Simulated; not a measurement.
# Geometry relaxation of Ti8HO16 (part 3 of 3)

Ti8HO16 (defect cell, 25 atoms in the cell); DFT PBEsol, scalar-relativistic, plane waves, PAW, PAW set soft_1, spin-polarised; cutoff 420 eV, 2×2×2 k-mesh, Gaussian smearing of 0.02 eV, collinear spins. The structure derives from a Materials Project entry. It belongs to a series of runs on one base structure; here: end point A relaxed.

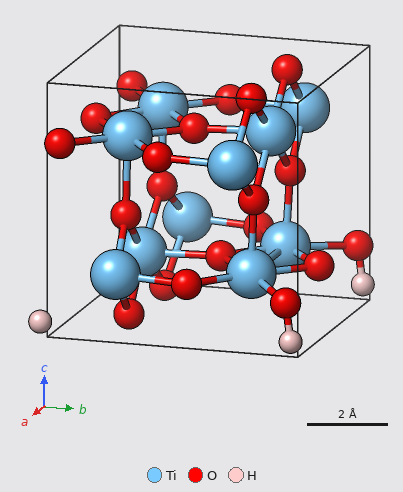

**Figure 1.** The geometry at step 8 of the log (ball-and-stick view of the cell of the calculation, seen slightly off an axis).

## Trajectory as extended XYZ, continued
```
25
Lattice="5.9463 0.0000 0.0000 0.0000 6.5747 0.0000 0.0000 0.0000 6.5748" Properties=species:S:1:pos:R:3:forces:R:3 step=4 energy=-28813.30992
Ti    2.9734    1.5870    1.6825    0.0031  -0.4334  -0.1644
Ti   -0.0005    1.7035    1.6066   -0.0140   0.7293   0.1703
Ti    1.5030    1.6610    4.9386   -0.2925  -0.4239   0.1302
Ti    1.5432    4.8592    1.6743    0.2689  -0.1550  -0.6785
O     1.4817    1.6349    0.3713    0.1999   0.1971  -0.0321
O     2.9695    2.9467    4.9364   -0.0037  -0.1347  -0.1034
O     1.5129    4.9411    3.6168   -0.4822   0.0478  -0.1465
O     0.0010    3.6570    1.6633   -0.0356  -0.4139   0.1676
O     2.9726    6.1719    1.6425    0.0175   0.0821   0.0245
O     0.0001    0.3310    5.0875   -0.0347   0.1247  -0.6217
O     1.4337    4.9728    6.2386    0.5894  -0.6806  -0.8922
O     1.4702    1.5949    2.9227   -0.1146  -0.0645   0.0847
Ti   -0.0192    4.8661    4.8610    0.1213   0.2986   0.8155
Ti    2.9684    4.9631    4.9107   -0.1289   0.1339   1.2428
Ti    4.4102    4.8668    1.6467   -0.2292  -0.0949  -0.6826
Ti    4.4391    1.6581    4.9427    0.2985  -0.4501   0.1500
O     4.4164    4.9452    3.6042    0.5073   0.0612  -0.0234
O     0.0136    6.2049    1.2348   -0.0789   0.4994   1.5774
O     4.4636    1.6359    0.3729   -0.2074   0.1943  -0.0502
O     2.9696    0.3821    4.9326    0.0197  -0.2166  -0.0201
O    -0.0033    2.8891    4.9224   -0.0032   0.5498  -0.1872
O     2.9751    3.5823    1.6463    0.0084   0.3920  -0.0205
O     4.4759    1.5916    2.9243    0.1246  -0.0760   0.0571
O     4.4837    4.9403    6.2254   -0.4150  -0.4639  -0.7151
H     6.0702    6.2322    6.8176   -0.1188   0.2976  -0.0821
25
Lattice="5.9463 0.0000 0.0000 0.0000 6.5747 0.0000 0.0000 0.0000 6.5748" Properties=species:S:1:pos:R:3:forces:R:3 step=5 energy=-28813.67365
Ti    2.9753    1.5713    1.6521   -0.0234  -0.2031   0.1188
Ti    0.0006    1.7777    1.6123    0.0247   0.4527   0.4845
Ti    1.4939    1.6332    4.9232    0.0347   0.0743  -0.0989
Ti    1.5611    4.8583    1.6346   -0.0484  -0.1245   0.2553
O     1.4763    1.6889    0.3526    0.1201  -0.0870  -0.0248
O     2.9778    2.9062    4.8782   -0.0033  -0.0103   0.0547
O     1.4884    4.9596    3.6074   -0.0670  -0.0264  -0.0577
O    -0.0003    3.6771    1.6920   -0.0059  -0.2962  -0.0403
O     2.9746    6.1809    1.6095   -0.0171   0.0311  -0.1369
O     0.0087    0.3251    5.0120   -0.0426   0.0486   0.0839
O     1.4634    4.8593    6.2129    0.1579   0.1162  -0.0105
O     1.4808    1.5968    2.9083   -0.0001  -0.0534  -0.0853
Ti   -0.0030    4.8810    4.8993   -0.0397  -0.1518  -0.3871
Ti    2.9682    4.9329    4.9241    0.0420  -0.0601  -0.0067
Ti    4.3909    4.8649    1.6353    0.0664  -0.1098   0.2102
Ti    4.4579    1.6268    4.9252   -0.0398   0.0772  -0.1099
O     4.4509    4.9696    3.6120    0.1252  -0.0549  -0.1094
O     0.0131    6.2466    1.3947   -0.0614   0.0638   0.2770
O     4.4746    1.6833    0.3528   -0.1170  -0.0870  -0.0269
O     2.9737    0.3470    4.9502   -0.0074  -0.1063   0.0774
O    -0.0008    2.8984    4.8594    0.0050  -0.0163   0.0555
O     2.9783    3.5953    1.6688    0.0149   0.2427  -0.0822
O     4.4694    1.5882    2.9094    0.0187  -0.0384  -0.1021
O     4.4784    4.8606    6.2143   -0.1229   0.1341  -0.0138
H     5.9719    6.2899    6.9820   -0.0135   0.1848  -0.3249
25
Lattice="5.9463 0.0000 0.0000 0.0000 6.5747 0.0000 0.0000 0.0000 6.5748" Properties=species:S:1:pos:R:3:forces:R:3 step=6 energy=-28813.70359
Ti    2.9756    1.5308    1.6379   -0.0073  -0.0497  -0.2367
Ti    0.0020    1.7743    1.6730    0.0042   0.2760   0.2966
Ti    1.4967    1.6278    4.9275   -0.0242  -0.0651   0.1119
Ti    1.5581    4.8414    1.6415   -0.0407   0.1392  -0.0699
O     1.4800    1.6536    0.3642    0.0578   0.0147  -0.0376
O     2.9759    2.9080    4.8904   -0.0021  -0.0088   0.0040
O     1.4758    4.9515    3.5910   -0.0138  -0.0477  -0.0822
O     0.0031    3.6526    1.6616   -0.0152   0.0205   0.0281
O     2.9729    6.1635    1.5962    0.0205   0.0502   0.0212
O     0.0026    0.3312    5.0028   -0.0006   0.0225   0.0947
O     1.4796    4.8834    6.1960    0.0967  -0.0298  -0.0176
O     1.4942    1.5850    2.9208   -0.1260   0.0302  -0.0328
Ti    0.0007    4.8747    4.8910    0.0028  -0.0089  -0.0551
Ti    2.9737    4.9237    4.9206    0.0006   0.0580   0.2130
Ti    4.3952    4.8476    1.6416    0.0339   0.1252  -0.0729
Ti    4.4540    1.6286    4.9284    0.0231  -0.0650   0.1080
O     4.4755    4.9533    3.5909    0.0089  -0.0463  -0.0857
O     0.0024    6.2636    1.3995    0.0075  -0.1144   0.0623
O     4.4707    1.6540    0.3641   -0.0537   0.0075  -0.0358
O     2.9750    0.3383    4.9436    0.0044   0.0037   0.0019
O     0.0027    2.8965    4.8767   -0.0064   0.0579   0.0029
O     2.9785    3.5976    1.6470   -0.0129   0.0138   0.0047
O     4.4572    1.5856    2.9212    0.1238   0.0186  -0.0394
O     4.4691    4.8837    6.1963   -0.0795  -0.0253  -0.0228
H     5.9529    6.4685    6.9990   -0.0017  -0.3771  -0.1609
25
Lattice="5.9463 0.0000 0.0000 0.0000 6.5747 0.0000 0.0000 0.0000 6.5748" Properties=species:S:1:pos:R:3:forces:R:3 step=7 energy=-28813.75051
Ti    2.9765    1.5498    1.6117    0.0184   0.0296  -0.1696
Ti    0.0045    1.8090    1.7290   -0.0163  -0.2174   0.0811
Ti    1.4966    1.6234    4.9582    0.0233  -0.0096   0.0580
Ti    1.5555    4.8720    1.6386    0.0507  -0.1147   0.0539
O     1.4858    1.6678    0.3684    0.0651  -0.0297   0.0045
O     2.9757    2.8986    4.8979    0.0017   0.0205  -0.0491
O     1.4708    4.9491    3.5722    0.0107   0.0155   0.0518
O     0.0008    3.6602    1.6606    0.0228  -0.0020  -0.0183
O     2.9776    6.1834    1.5801   -0.0159   0.0347   0.0514
O     0.0031    0.3295    5.0339   -0.0014  -0.0359   0.0108
O     1.4871    4.8734    6.1812    0.0363   0.0246   0.0094
O     1.4802    1.5887    2.9221    0.0117   0.0164  -0.0366
Ti    0.0015    4.8606    4.8648   -0.0069   0.0137  -0.1797
Ti    2.9740    4.9266    4.9515    0.0134  -0.0473   0.0153
Ti    4.3925    4.8663    1.6400   -0.0224  -0.0936   0.0423
Ti    4.4554    1.6237    4.9571   -0.0249  -0.0099   0.0581
O     4.4797    4.9465    3.5721   -0.0060   0.0234   0.0643
O     0.0073    6.2289    1.3776   -0.0601   0.4019   0.0049
O     4.4679    1.6647    0.3687   -0.0705  -0.0218   0.0047
O     2.9765    0.3318    4.9530   -0.0082   0.0240  -0.0426
O     0.0022    2.9008    4.8821    0.0093  -0.0280  -0.0062
O     2.9745    3.6131    1.6307    0.0021  -0.0184   0.0600
O     4.4726    1.5876    2.9222   -0.0083   0.0239  -0.0402
O     4.4648    4.8728    6.1815   -0.0411   0.0355   0.0080
H     5.9409    6.3905    6.9675    0.0164  -0.0355  -0.0363
25
Lattice="5.9463 0.0000 0.0000 0.0000 6.5747 0.0000 0.0000 0.0000 6.5748" Properties=species:S:1:pos:R:3:forces:R:3 step=8 energy=-28813.77496
Ti    2.9761    1.5413    1.5791   -0.0152   0.0105  -0.0582
Ti    0.0023    1.7899    1.7609    0.0124  -0.0806   0.0835
Ti    1.4973    1.6218    4.9628    0.0187  -0.0107  -0.0005
Ti    1.5587    4.8561    1.6438   -0.0673   0.0524  -0.0449
O     1.4998    1.6632    0.3579   -0.0194   0.0073   0.0465
O     2.9759    2.9052    4.8876   -0.0015  -0.0078  -0.0248
O     1.4644    4.9498    3.5766    0.0268   0.0012   0.0282
O     0.0028    3.6563    1.6542   -0.0110  -0.0090  -0.0254
O     2.9740    6.1815    1.5943    0.0142  -0.0324   0.0154
O     0.0024    0.3291    5.0334   -0.0003  -0.0245   0.0127
O     1.4923    4.8777    6.1899    0.0164   0.0158  -0.0215
O     1.4803    1.5910    2.9169   -0.0538   0.0165  -0.0439
Ti    0.0021    4.8641    4.8327    0.0039   0.0078   0.0222
Ti    2.9755    4.9221    4.9790   -0.0083  -0.0234   0.0346
Ti    4.3939    4.8606    1.6414    0.0530   0.0352  -0.0241
Ti    4.4533    1.6259    4.9634   -0.0191  -0.0125  -0.0058
O     4.4860    4.9520    3.5771   -0.0214  -0.0065   0.0111
O     0.0020    6.2579    1.3778    0.0055   0.0646  -0.0841
O     4.4498    1.6664    0.3575    0.0285  -0.0102   0.0467
O     2.9751    0.3344    4.9417    0.0047   0.0326  -0.0226
O     0.0027    2.8998    4.8824   -0.0072   0.0261  -0.0069
O     2.9760    3.6104    1.6461    0.0076  -0.0349   0.0344
O     4.4702    1.5930    2.9161    0.0492   0.0021  -0.0355
O     4.4584    4.8794    6.1898   -0.0134   0.0073  -0.0113
H     5.9525    6.3901    6.9604   -0.0029  -0.0268   0.0739
25
Lattice="5.9463 0.0000 0.0000 0.0000 6.5747 0.0000 0.0000 0.0000 6.5748" Properties=species:S:1:pos:R:3:forces:R:3 step=9 energy=-28813.77817
Ti    2.9759    1.5434    1.5523    0.0013  -0.0044  -0.0042
Ti    0.0027    1.7824    1.7889   -0.0017   0.0001  -0.0489
Ti    1.4987    1.6211    4.9623   -0.0107  -0.0035  -0.0110
Ti    1.5558    4.8586    1.6396   -0.0161  -0.0002  -0.0002
O     1.5006    1.6647    0.3599    0.0126  -0.0032   0.0034
O     2.9759    2.9050    4.8829   -0.0021   0.0076   0.0009
O     1.4650    4.9513    3.5791    0.0026   0.0017  -0.0064
O     0.0024    3.6536    1.6497    0.0011   0.0219  -0.0071
O     2.9754    6.1791    1.5963   -0.0002   0.0289  -0.0029
O     0.0026    0.3278    5.0392    0.0010   0.0052   0.0047
O     1.4960    4.8807    6.1901    0.0021  -0.0008   0.0066
O     1.4765    1.5905    2.9171    0.0319  -0.0038   0.0373
Ti    0.0022    4.8632    4.8329   -0.0018   0.0034  -0.0029
Ti    2.9752    4.9181    4.9771    0.0029  -0.0097   0.0024
Ti    4.3955    4.8585    1.6393    0.0150   0.0015  -0.0004
Ti    4.4525    1.6230    4.9618    0.0100  -0.0047  -0.0091
O     4.4866    4.9516    3.5785   -0.0043   0.0014  -0.0003
O     0.0022    6.2637    1.3748    0.0034   0.0105  -0.0354
O     4.4505    1.6648    0.3598   -0.0144  -0.0040   0.0047
O     2.9755    0.3378    4.9366   -0.0015   0.0045   0.0051
O     0.0021    2.9020    4.8841    0.0027  -0.0066  -0.0070
O     2.9755    3.6091    1.6549    0.0001  -0.0314  -0.0059
O     4.4745    1.5899    2.9170   -0.0299  -0.0015   0.0355
O     4.4551    4.8810    6.1901   -0.0025  -0.0018   0.0031
H     5.9493    6.3979    6.9582   -0.0017  -0.0110   0.0378
25
Lattice="5.9463 0.0000 0.0000 0.0000 6.5747 0.0000 0.0000 0.0000 6.5748" Properties=species:S:1:pos:R:3:forces:R:3 step=10 energy=-28813.77859
Ti    2.9759    1.5432    1.5530   -0.0014  -0.0001  -0.0170
Ti    0.0027    1.7833    1.7826    0.0009  -0.0031  -0.0157
Ti    1.4982    1.6206    4.9568   -0.0014  -0.0017   0.0066
Ti    1.5556    4.8587    1.6398    0.0074   0.0070  -0.0034
O     1.5011    1.6642    0.3617   -0.0053   0.0027  -0.0055
O     2.9757    2.9065    4.8837    0.0000  -0.0004   0.0000
O     1.4651    4.9522    3.5791    0.0013   0.0003   0.0006
O     0.0025    3.6552    1.6496   -0.0006  -0.0031  -0.0022
O     2.9756    6.1800    1.5971    0.0003  -0.0036  -0.0013
O     0.0025    0.3287    5.0398   -0.0003  -0.0008  -0.0017
O     1.4956    4.8809    6.1910    0.0020   0.0006  -0.0012
O     1.4767    1.5898    2.9195   -0.0001   0.0029   0.0128
Ti    0.0024    4.8639    4.8308    0.0005  -0.0074   0.0090
Ti    2.9755    4.9155    4.9796   -0.0001   0.0018   0.0036
Ti    4.3955    4.8586    1.6397   -0.0070   0.0069  -0.0030
Ti    4.4528    1.6219    4.9566    0.0011  -0.0023   0.0066
O     4.4860    4.9522    3.5791   -0.0011   0.0002  -0.0001
O     0.0025    6.2637    1.3751   -0.0011  -0.0053   0.0477
O     4.4501    1.6642    0.3617    0.0061   0.0025  -0.0063
O     2.9756    0.3388    4.9378    0.0005  -0.0024   0.0026
O     0.0024    2.9024    4.8830   -0.0004   0.0016   0.0015
O     2.9755    3.6084    1.6548    0.0006  -0.0035  -0.0003
O     4.4745    1.5899    2.9194   -0.0001   0.0027   0.0136
O     4.4556    4.8809    6.1910   -0.0021   0.0009  -0.0011
H     5.9485    6.3950    6.9605    0.0004   0.0034  -0.0457
25
Lattice="5.9463 0.0000 0.0000 0.0000 6.5747 0.0000 0.0000 0.0000 6.5748" Properties=species:S:1:pos:R:3:forces:R:3 step=11 energy=-28813.77868
Ti    2.9758    1.5451    1.5501   -0.0001  -0.0015  -0.0046
Ti    0.0027    1.7839    1.7810   -0.0001   0.0017  -0.0009
Ti    1.4983    1.6193    4.9545   -0.0010   0.0009   0.0020
Ti    1.5558    4.8601    1.6410    0.0003  -0.0020  -0.0008
O     1.5007    1.6653    0.3618   -0.0011   0.0001  -0.0016
O     2.9756    2.9058    4.8835   -0.0001   0.0030   0.0025
O     1.4651    4.9520    3.5796    0.0000   0.0018   0.0008
O     0.0024    3.6557    1.6491    0.0001   0.0038   0.0005
O     2.9756    6.1809    1.5965    0.0000  -0.0007   0.0020
O     0.0025    0.3280    5.0421    0.0000   0.0005  -0.0061
O     1.4959    4.8802    6.1913    0.0007   0.0012   0.0002
O     1.4762    1.5902    2.9204   -0.0009   0.0002   0.0032
Ti    0.0024    4.8612    4.8329   -0.0002  -0.0019  -0.0006
Ti    2.9756    4.9141    4.9801    0.0003  -0.0013  -0.0013
Ti    4.3954    4.8600    1.6410   -0.0002  -0.0016  -0.0008
Ti    4.4528    1.6202    4.9543    0.0008   0.0004   0.0026
O     4.4861    4.9520    3.5796    0.0000   0.0018   0.0008
O     0.0024    6.2645    1.3748    0.0000  -0.0027  -0.0101
O     4.4505    1.6653    0.3617    0.0012   0.0003  -0.0017
O     2.9756    0.3381    4.9386    0.0000  -0.0018   0.0007
O     0.0024    2.9023    4.8835    0.0001  -0.0020   0.0008
O     2.9755    3.6090    1.6552    0.0002   0.0005  -0.0005
O     4.4750    1.5902    2.9203    0.0010   0.0003   0.0032
O     4.4553    4.8802    6.1913   -0.0008   0.0012   0.0000
H     5.9486    6.3953    6.9584   -0.0001  -0.0021   0.0100
```

## Summary

- outcome: converged
- electrons treated: 193
- free energy: −28813.7787 eV
- Fermi energy: 10.636 eV
- net moment of the cell: 0.23 μB
- integrated absolute moment: 0.88 μB
- final volume: 257.05 Å³
- largest force (length of the vector) at the end: 0.010 eV/Å
- hardware: 4 threads of Arm Neoverse V2, 24 GiB of memory available, shared host
- wall time: 1.7 min (CPU time 6.7 min)
- peak memory: 1.1 GiB

## Notes

The electronic state found may not be the lowest one. The program warns: the PAW datasets were made with another functional. The k-point mesh may be coarse for a cell of this size, so the results may not be converged.
